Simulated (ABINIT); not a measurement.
**Run report: AlRu, geometry relaxation**

The run: geometry relaxation of AlRu (P4/mmm, 2 atoms in the cell). Method and program: Kohn-Sham DFT of a periodic cell, PBE, JTH PAW PBE v2.0, no spin polarisation (ABINIT 10.8.3).

The structure derives from an entry of the Crystallography Open Database. The geometry was changed: biaxial strain of -4 %.

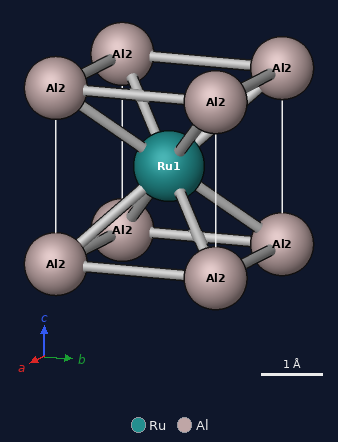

**Figure 1.** The starting structure (ball-and-stick view of the cell of the calculation, seen slightly off an axis; atoms are numbered from 1 in the order of the input). An atom can appear more than once, as a periodic image.

**The input**
```
# Pseudopotentials
pp_dirpath "./"
pseudos "Ru.GGA_PBE-JTH.xml, Al.GGA_PBE-JTH.xml"

# Structure
acell 3*1.0 Angstrom
rprim
     2.8719360000     0.0000000000     0.0000000000
     0.0000000000     2.8719360000     0.0000000000
     0.0000000000     0.0000000000     2.9916000000
ntypat 2
znucl 44 13
natom 2
typat 1 2
xcart
     1.4359680000     1.4359680000     1.4958000000
     0.0000000000     0.0000000000     0.0000000000 Angstrom
chkprim 0
chksymtnons 0
tolsym 1.0e-6

# Plane-wave basis
ecut 15.0
pawecutdg 30.0
pawxcdev 0

# k points
kptopt 1
ngkpt 7 7 7
nshiftk 1
shiftk 0.0 0.0 0.0

# Exchange and correlation
ixc 11

# Bands and occupations
nband 14
occopt 3
tsmear 0.05 eV

# SCF cycle
nstep 100
tolvrs 1.0e-9

# Output
iomode 3
prtwf 0
prtden 0
prteig 0
prtebands 0

# Relaxation
ionmov 3
ntime 60
tolmxf 0.0001
```

Machine: 1 thread of Arm Neoverse V2, 24 GiB of memory available, shared host.

Command:
```bash
abinit run.abi > log 2>&1
```

**What the program printed**
```
.Version 10.8.3 of ABINIT
 Symmetries : space group P4/m m m (#123); Bravais tP (primitive tetrag.)
================================================================================
 Values of the parameters that define the memory need of the present run
     intxc =       0    ionmov =       3      iscf =      17    lmnmax =      18
     lnmax =       6     mgfft =      20  mpssoang =       3    mqgrid =    3001
     natom =       2  nloc_mem =       2    nspden =       1   nspinor =       1
    nsppol =       1      nsym =      16    n1xccc =       1    ntypat =       2
    occopt =       3   xclevel =       2
       mpw =         470          nfft =        8000          nkpt =          40
 PAW method is used; the additional fine FFT grid is defined by:
   mgfftf=        30    nfftf =     27000
================================================================================
================================================================================

--------------------------------------------------------------------------------
------------- Echo of variables that govern the present computation ------------
--------------------------------------------------------------------------------
 -outvars: echo values of preprocessed input variables --------
            acell      1.8897261259E+00  1.8897261259E+00  1.8897261259E+00 Bohr
              amu      1.01070000E+02  2.69815390E+01
          chkprim           0
      chksymtnons           0
             ecut      1.50000000E+01 Hartree
           ionmov           3
              ixc          11
         kptrlatt        7    0    0      0    7    0      0    0    7
          kptrlen      3.79902074E+01
            natom           2
            nband          14
            ngfft          20      20      20
          ngfftdg          30      30      30
             nkpt          40
            nstep         100
             nsym          16
            ntime          60
           ntypat           2
           occopt           3
        pawecutdg      3.00000000E+01 Hartree
         pawxcdev           0
           prtden           0
        prtebands           0
           prteig           0
            prtwf           0
            rprim      2.8719360000E+00  0.0000000000E+00  0.0000000000E+00
                       0.0000000000E+00  2.8719360000E+00  0.0000000000E+00
                       0.0000000000E+00  0.0000000000E+00  2.9916000000E+00
          spgroup         123
           tolmxf      1.00000000E-04
           tolsym      1.00000000E-06
           tolvrs      1.00000000E-09
           tsmear      1.83746611E-03 Hartree
            typat      1  2
           useylm           1
           xangst      1.4359680000E+00  1.4359680000E+00  1.4958000000E+00
                       0.0000000000E+00  0.0000000000E+00  0.0000000000E+00
            xcart      2.7135862456E+00  2.7135862456E+00  2.8266523391E+00
                       0.0000000000E+00  0.0000000000E+00  0.0000000000E+00
             xred      5.0000000000E-01  5.0000000000E-01  5.0000000000E-01
                       0.0000000000E+00  0.0000000000E+00  0.0000000000E+00
            znucl       44.00000   13.00000

================================================================================

 chkinp: Checking input parameters for consistency.

================================================================================
== DATASET  1 ==================================================================

--- !DatasetInfo
iteration_state: {dtset: 1, }
dimensions: {natom: 2, nkpt: 40, mband: 14, nsppol: 1, nspinor: 1, nspden: 1, mpw: 470, }
cutoff_energies: {ecut:  15.0, pawecutdg:  30.0, }
electrons: {nelect:   1.90000000E+01, charge:   0.00000000E+00, occopt:   3.00000000E+00, tsmear:   1.83746611E-03, }
meta: {optdriver: 0, ionmov: 3, optcell: 0, iscf: 17, paral_kgb: 0, }
...

 Exchange-correlation functional for the present dataset will be:
  GGA: Perdew-Burke-Ernzerhof functional - ixc=11
  J.P.Perdew, K.Burke, M.Ernzerhof, PRL 77, 3865 (1996)

 Real(R)+Recip(G) space primitive vectors, cartesian coordinates (Bohr,Bohr^-1):
 R(1)=  5.4271725  0.0000000  0.0000000  G(1)=  0.1842580  0.0000000  0.0000000
 R(2)=  0.0000000  5.4271725  0.0000000  G(2)=  0.0000000  0.1842580  0.0000000
 R(3)=  0.0000000  0.0000000  5.6533047  G(3)=  0.0000000  0.0000000  0.1768877
 Unit cell volume ucvol=  1.6651357E+02 bohr^3
 Angles (23,13,12)=  9.00000000E+01  9.00000000E+01  9.00000000E+01 degrees

 Coarse grid specifications (used for wave-functions):

 getcut: wavevector=  0.0000  0.0000  0.0000  ngfft=  20  20  20
         ecut(hartree)=     15.000   => boxcut(ratio)=   2.02916

 Fine grid specifications (used for densities):

 getcut: wavevector=  0.0000  0.0000  0.0000  ngfft=  30  30  30
         ecut(hartree)=     30.000   => boxcut(ratio)=   2.15225

--- Pseudopotential description ------------------------------------------------
- pspini: atom type   1  psp file is ./Ru.GGA_PBE-JTH.xml
 Pseudopotential format is: paw10
 basis_size (lnmax)=  6 (lmn_size= 18), orbitals=   0   0   1   1   2   2
 Spheres core radius: rc_sph= 2.21046734
 Shapefunction is SIN type: shapef(r)=[sin(pi*r/rshp)/(pi*r/rshp)]**2
 Radius for shape functions =  2.00219127
 Compensation charge density is not taken into account in XC energy/potential

- pspini: atom type   2  psp file is ./Al.GGA_PBE-JTH.xml
 Pseudopotential format is: paw10
 basis_size (lnmax)=  4 (lmn_size=  8), orbitals=   0   0   1   1
 Spheres core radius: rc_sph= 1.90363307
 Shapefunction is SIN type: shapef(r)=[sin(pi*r/rshp)/(pi*r/rshp)]**2
 Radius for shape functions =  1.60786206
 Compensation charge density is not taken into account in XC energy/potential

   5.41631647E+02                                ecore*ucvol(ha*bohr**3)
--------------------------------------------------------------------------------

================================================================================

=== [ionmov= 3] Broyden-Fletcher-Goldfarb-Shanno method (forces,Tot energy)
================================================================================

--- Iteration: ( 1/60) Internal Cycle: (1/1)
--------------------------------------------------------------------------------

---SELF-CONSISTENT-FIELD CONVERGENCE--------------------------------------------

--- !BeginCycle
iteration_state: {dtset: 1, itime: 1, icycle: 1, }
solver: {iscf: 17, nstep: 100, nline: 4, wfoptalg: 10, }
tolerances: {tolvrs: 1.00E-09, }
...

     iter   Etot(hartree)      deltaE(h)  residm     nres2
 ETOT  1  -97.176784877924    -9.718E+01 1.867E+00 5.290E+00
 ETOT  2  -97.846310124072    -6.695E-01 9.441E-02 1.340E+00
 ETOT  3  -97.839594828571     6.715E-03 3.131E-02 2.650E-01
 ETOT  4  -97.838865762195     7.291E-04 5.341E-03 2.627E-02
 ETOT  5  -97.838708831353     1.569E-04 2.162E-03 1.165E-03
 ETOT  6  -97.838704802063     4.029E-06 1.342E-03 1.019E-04
 ETOT  7  -97.838704675951     1.261E-07 2.774E-03 4.869E-06
 ETOT  8  -97.838704664431     1.152E-08 1.192E-03 2.340E-08
 ETOT  9  -97.838704664750    -3.194E-10 1.815E-03 3.267E-09
 ETOT 10  -97.838704664742     7.830E-12 7.926E-04 4.641E-10

 At SCF step   10       nres2   =  4.64E-10 < tolvrs=  1.00E-09 =>converged.

 Cartesian components of stress tensor (hartree/bohr^3)
  sigma(1 1)= -8.98128691E-04  sigma(3 2)=  0.00000000E+00
  sigma(2 2)= -8.98128691E-04  sigma(3 1)=  0.00000000E+00
  sigma(3 3)= -6.28223749E-04  sigma(2 1)=  0.00000000E+00

--- !ResultsGS
iteration_state: {dtset: 1, itime: 1, icycle: 1, }
comment   : Summary of ground state results
lattice_vectors:
- [  5.4271725,   0.0000000,   0.0000000, ]
- [  0.0000000,   5.4271725,   0.0000000, ]
- [  0.0000000,   0.0000000,   5.6533047, ]
lattice_lengths: [   5.42717,    5.42717,    5.65330, ]
lattice_angles: [ 90.000,  90.000,  90.000, ] # degrees, (23, 13, 12)
lattice_volume:   1.6651357E+02
convergence: {deltae:  7.830E-12, res2:  4.641E-10, residm:  7.926E-04, diffor: null, }
etotal    :  -9.78387047E+01
entropy   :   0.00000000E+00
fermie    :   4.92350166E-01
cartesian_stress_tensor: # hartree/bohr^3
- [ -8.98128691E-04,   0.00000000E+00,   0.00000000E+00, ]
- [  0.00000000E+00,  -8.98128691E-04,   0.00000000E+00, ]
- [  0.00000000E+00,   0.00000000E+00,  -6.28223749E-04, ]
pressure_GPa:   2.3777E+01
xred      :
- [  5.0000E-01,   5.0000E-01,   5.0000E-01, Ru]
- [  0.0000E+00,   0.0000E+00,   0.0000E+00, Al]
cartesian_forces: # hartree/bohr
- [ -0.00000000E+00,  -0.00000000E+00,  -0.00000000E+00, ]
- [ -0.00000000E+00,  -0.00000000E+00,  -0.00000000E+00, ]
force_length_stats: {min:   0.00000000E+00, max:   0.00000000E+00, mean:   0.00000000E+00, }
...

 Integrated electronic density in atomic spheres:
 ------------------------------------------------
 Atom  Sphere_radius  Integrated_density
    1        2.21047         13.91252114
    2        1.90363          0.89139652

---OUTPUT-----------------------------------------------------------------------

 Cartesian coordinates (xcart) [bohr]
  2.71358624556755E+00  2.71358624556755E+00  2.82665233913286E+00
  0.00000000000000E+00  0.00000000000000E+00  0.00000000000000E+00
 Reduced coordinates (xred)
  5.00000000000000E-01  5.00000000000000E-01  5.00000000000000E-01
  0.00000000000000E+00  0.00000000000000E+00  0.00000000000000E+00
 Cartesian forces (fcart) [Ha/bohr]; max,rms= 0.00000E+00 0.00000E+00 (free atoms)
 -0.00000000000000E+00 -0.00000000000000E+00 -0.00000000000000E+00
 -0.00000000000000E+00 -0.00000000000000E+00 -0.00000000000000E+00
 Gradient of E wrt nuclear positions in reduced coordinates (gred)
  0.00000000000000E+00  0.00000000000000E+00  0.00000000000000E+00
  0.00000000000000E+00  0.00000000000000E+00  0.00000000000000E+00
 Total energy (etotal) [Ha]= -9.78387046647424E+01

 At Broyd/MD step   1, gradients are converged :
  max grad (force/stress) = 0.0000E+00 < tolmxf= 1.0000E-04 ha/bohr (free atoms)

================================================================================

 ----iterations are completed or convergence reached----

 Mean square residual over all n,k,spin=   41.362E-07; max=  79.263E-05
 reduced coordinates (array xred) for    2 atoms
       0.500000000000      0.500000000000      0.500000000000
       0.000000000000      0.000000000000      0.000000000000
 rms dE/dt=  0.0000E+00; max dE/dt=  0.0000E+00; dE/dt below (all hartree)
    1       0.000000000000      0.000000000000      0.000000000000
    2       0.000000000000      0.000000000000      0.000000000000

 cartesian coordinates (angstrom) at end:
    1      1.43596800000000     1.43596800000000     1.49580000000000
    2      0.00000000000000     0.00000000000000     0.00000000000000

 cartesian forces (hartree/bohr) at end:
    1     -0.00000000000000    -0.00000000000000    -0.00000000000000
    2     -0.00000000000000    -0.00000000000000    -0.00000000000000
 frms,max,avg= 0.0000000E+00 0.0000000E+00   0.000E+00  0.000E+00  0.000E+00 h/b

 cartesian forces (eV/Angstrom) at end:
    1     -0.00000000000000    -0.00000000000000    -0.00000000000000
    2     -0.00000000000000    -0.00000000000000    -0.00000000000000
 frms,max,avg= 0.0000000E+00 0.0000000E+00   0.000E+00  0.000E+00  0.000E+00 e/A
 length scales=  1.889726125908  1.889726125908  1.889726125908 bohr
              =  1.000000000000  1.000000000000  1.000000000000 angstroms
 Fermi (or HOMO) energy (hartree) =   0.49235   Average Vxc (hartree)=  -0.45237
 Eigenvalues (hartree) for nkpt=  40  k points:
 kpt#   1, nband= 14, wtk=  0.00292, kpt=  0.0000  0.0000  0.0000 (reduced coord)
  -2.14989   -1.04682   -1.04485   -1.04485    0.11647    0.34087    0.34182    0.49492
   0.49492    0.50501    0.69819    0.74574    0.74574    0.90684
      occupation numbers for kpt#   1
   2.00000    2.00000    2.00000    2.00000    2.00000    2.00000    2.00000    0.39601
   0.39601    0.00204    0.00000    0.00000    0.00000    0.00000
 prteigrs : prtvol=0 or 1, do not print more k-points.

--- !EnergyTerms
iteration_state     : {dtset: 1, itime: 1, icycle: 1, }
comment             : Components of total free energy in Hartree
kinetic             :  1.28166152423013E+01
hartree             :  2.14071600034493E+01
xc                  : -5.11092683154441E+00
Ewald energy        : -7.53054560697392E+01
psp_core            :  3.25277774758687E+00
local_psp           : -6.20833272687016E+01
PAW spherical_terms :  7.18496182052560E+00
internal            : -9.78381953561221E+01
'-kT*entropy'       : -5.26084557158458E-04
total_energy        : -9.78387214406793E+01
total_energy_eV     : -2.66232723893527E+03
...

--- !EnergyTermsDC
iteration_state     : {dtset: 1, itime: 1, icycle: 1, }
comment             : '"Double-counting" decomposition of free energy'
band_energy         : -6.45889581376918E+00
Ewald energy        : -7.53054560697392E+01
psp_core            :  3.25277774758687E+00
xc_dc               : -2.01448384680595E+01
PAW spherical_terms :  8.18234023795771E-01
internal            : -9.78381785801852E+01
'-kT*entropy'       : -5.26084557158458E-04
total_energy_dc     : -9.78387046647424E+01
total_energy_dc_eV  : -2.66232678243877E+03
...

--- !EnergyTermsWithPAWCore
iteration_state     : {dtset: 1, itime: 1, icycle: 1, }
comment             : 'Components of total free energy, including PAW core contributions'
Total energy        : -4.77395352089120E+03
Total energy DC     : -4.77395350411526E+03
Total energy (eV)   : -1.29905893177331E+05
Total energy DC (eV): -1.29905892720835E+05
...

 Cartesian components of stress tensor (hartree/bohr^3)
  sigma(1 1)= -8.98128691E-04  sigma(3 2)=  0.00000000E+00
  sigma(2 2)= -8.98128691E-04  sigma(3 1)=  0.00000000E+00
  sigma(3 3)= -6.28223749E-04  sigma(2 1)=  0.00000000E+00

-Cartesian components of stress tensor (GPa)         [Pressure=  2.3777E+01 GPa]
- sigma(1 1)= -2.64238584E+01  sigma(3 2)=  0.00000000E+00
- sigma(2 2)= -2.64238584E+01  sigma(3 1)=  0.00000000E+00
- sigma(3 3)= -1.84829808E+01  sigma(2 1)=  0.00000000E+00

== END DATASET(S) ==============================================================
================================================================================

 -outvars: echo values of variables after computation  --------
            acell      1.8897261259E+00  1.8897261259E+00  1.8897261259E+00 Bohr
           etotal     -9.7838704665E+01
            fcart     -0.0000000000E+00 -0.0000000000E+00 -0.0000000000E+00
                      -0.0000000000E+00 -0.0000000000E+00 -0.0000000000E+00
            rprim      2.8719360000E+00  0.0000000000E+00  0.0000000000E+00
                       0.0000000000E+00  2.8719360000E+00  0.0000000000E+00
                       0.0000000000E+00  0.0000000000E+00  2.9916000000E+00
           strten     -8.9812869087E-04 -8.9812869087E-04 -6.2822374898E-04
                       0.0000000000E+00  0.0000000000E+00  0.0000000000E+00
           xangst      1.4359680000E+00  1.4359680000E+00  1.4958000000E+00
                       0.0000000000E+00  0.0000000000E+00  0.0000000000E+00
             xred      5.0000000000E-01  5.0000000000E-01  5.0000000000E-01
                       0.0000000000E+00  0.0000000000E+00  0.0000000000E+00
 Calculation completed.
```

**Results in brief**

- outcome: converged
- space group (tolerance 0.01 Å): P4/mmm (123)
- electrons treated: 19
- free energy: −2662.3268 eV
- Fermi energy: 13.398 eV
- gap on the k-point mesh: none (metallic)
- pressure: 23.78 GPa
- final volume: 24.67 Å³
- largest force (length of the vector): under 0.001 eV/Å
- wall time: 7.2 s
- peak memory: 0.09 GiB

**Remarks**

The cell is under a pressure of 24 GPa at this level, so it is not at its volume of zero pressure.
